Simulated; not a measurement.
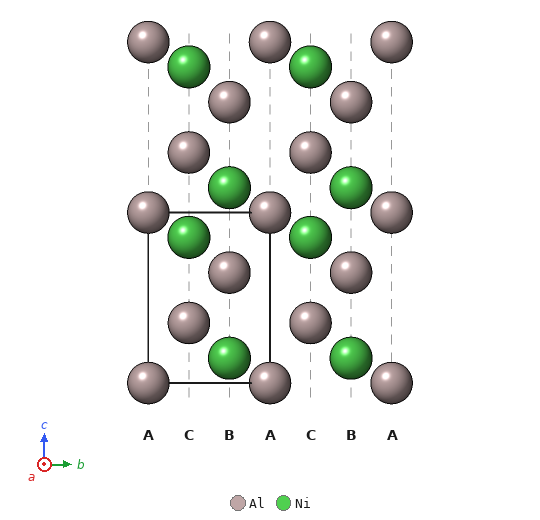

Projection along an edge of the hexagonal mesh, stacking direction c upwards. The dashed lines mark the three columns A (0, 0), B (1/3, 2/3) and C (2/3, 1/3). The sequence starts with the first layer at or above the cell's origin.

Al3Ni2 (space group P-3m1, No. 164): the end point of a relaxation with DFT PBEsol, scalar-relativistic, plane waves, PAW.

**Read off the stacking sequence over one period.**

Al(A) – Ni(B) – Al(C) – Al(B) – Ni(C) (five layers in 4.86 Å).

Time and hardware: a run of the PBEsol cell relaxation behind this took 57 s of wall time on one thread of Arm Neoverse V2. Shared host; development build.
